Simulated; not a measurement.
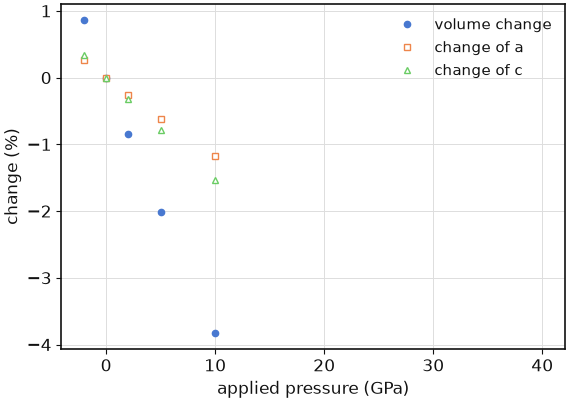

The plot gives the computed volume change, change of a and change of c against applied pressure for NbO₂, space group P4_2/mnm (No. 136).

Cell as given: a = 4.963 Å, b = 4.963 Å, c = 2.919 Å, α = 90.00°, β = 90.00°, γ = 90.00°; 6 atoms.

Calculation: volume, enthalpy and cell of a crystal along a series of hydrostatic pressures at zero temperature, keeping its symmetry; changes are against the given cell; the k mesh follows the cell and the gap; plane waves with PAW datasets, Γ-centred k mesh. Level: PBE, no spin polarisation.

wave cutoff 420 eV; occupations Gaussian; k mesh at zero pressure 8×8×12; smearing width at zero pressure 0.1 eV.

The change of b equals the change of a.

The points at applied pressure 20 GPa and 40 GPa are left out of the plot. What values does the calculation give there?

```json
{"applied pressure (GPa)": "20", "volume change (%)": "-6.98", "change of a (%)": "-2.15", "change of c (%)": "-2.86"}
{"applied pressure (GPa)": "40", "volume change (%)": "-12.02", "change of a (%)": "-3.73", "change of c (%)": "-5.08"}
```

Caveats: no spin polarisation, a magnetic state may lie lower.

Cost: 7 timed runs behind this (inputs of 6 atoms) needed 44 to 87 s of wall time each (median 56 s), on one thread of Intel Xeon Platinum 8259CL (Skylake/Cascade Lake). Of these: PBE cell relaxation, 87 s. The hosts were shared, and the program was a development build.
